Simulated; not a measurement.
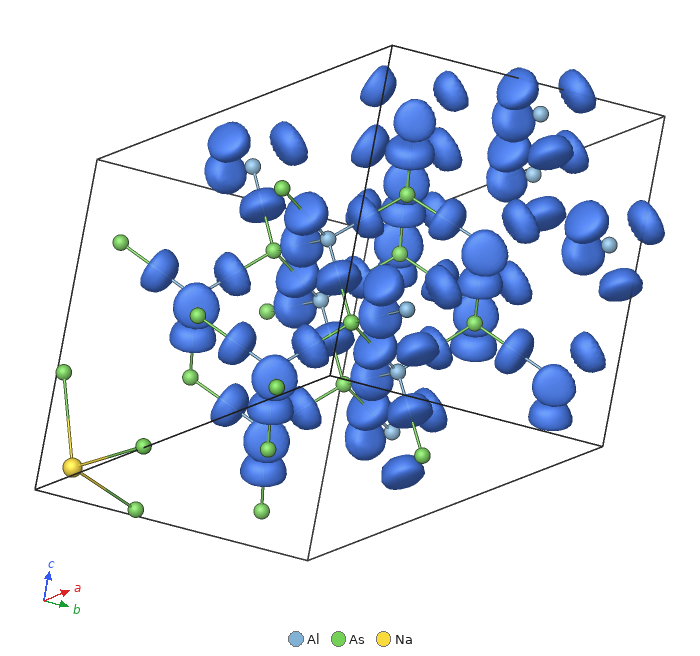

The picture shows: NaAl18As18 (cell charge +1, with a compensating background) (cell with a defect). Isosurface of the ELF at 0.8 (blue), seen at an oblique angle. Only the valence region is drawn (cores and ρ < 0.01 e/Å³ removed). Sticks mark near contacts.

Method: DFT PBE, scalar-relativistic, plane waves, PAW.

In a PAW calculation such maps are meaningful between the atoms, not at the nuclei.

```xyz
37
Lattice="6.0625 -3.5002 6.6412 0.0000 7.0003 6.6412 -6.0625 -3.5002 6.6412" Properties=species:S:1:pos:R:3 pbc="T T T"
Al   -2.0257   -1.1615    6.6335
Al    2.0313   -1.1677   13.3015
Al    2.0204   -1.1614    6.6327
Al   -0.0028   -4.5019   13.2376
Al   -0.0030    2.3423    6.6338
Al   -0.0041    2.3548   13.3015
Al    3.9015    2.2600   13.2384
Al   -2.0368   -1.1673   13.3007
Al   -3.9075    2.2617   13.2382
Al   -0.0028   -2.3133    9.9273
Al   -2.0119    1.1665    9.9272
Al    4.0079   -2.3089    9.9827
Al   -4.0137   -2.3092    9.9831
Al    2.0064    1.1660    9.9278
Al    1.9747    1.1476   16.6402
Al   -0.0033    4.6382    9.9829
Al   -0.0047   -2.2782   16.6416
Al   -1.9816    1.1484   16.6417
As   -2.0210   -1.1586    9.1088
As   -4.0420    2.3366    9.1401
As    2.0152   -1.1588    9.1085
As   -0.0030    2.4014    2.5108
As   -0.0027    2.3366    9.1093
As   -0.0033   -4.6566    9.1404
As   -2.0777   -1.1912    2.5109
As    4.0346    2.3382    9.1398
As    2.0714   -1.1908    2.5106
As   -0.0028   -2.2390   12.4074
As   -1.9486    1.1296   12.4072
As   -2.0232    1.1726    5.8138
As    2.0175    1.1732    5.8143
As    1.9411    1.1295   12.4082
As   -4.0615   -2.3365    5.8422
As   -0.0028   -2.3267    5.8142
As   -0.0030    4.6930    5.8434
As    4.0562   -2.3373    5.8433
Na   -0.0035    0.0066    1.1867
```

Identify the bonds, lone pairs and shells in this picture.

At this value the surface marks out 72 regions between bonded Al–As atoms (shared pairs), counted in one cell of 37 atoms. Any copies at cell faces, edges or corners count once.

Values along the shortest contacts:
Al–As (2.41 Å): the ELF peaks at about 0.95 between the atoms. Na–As (2.74 Å): the ELF is about 0.40 at the midpoint.

Time and hardware: the PBE relaxation behind this (37 atoms in its input) took 53 s of wall time on 4 threads of Intel Xeon 6975P-C (Granite Rapids), with a peak memory of 3.2 GiB. The command was `dft run input.yaml --threads 4 --pin off --max-ram 10240MiB --backend cpu --events-out ev --progress --plain --runs-dir out`. The host was shared, so the time is rough. The program was a development build.
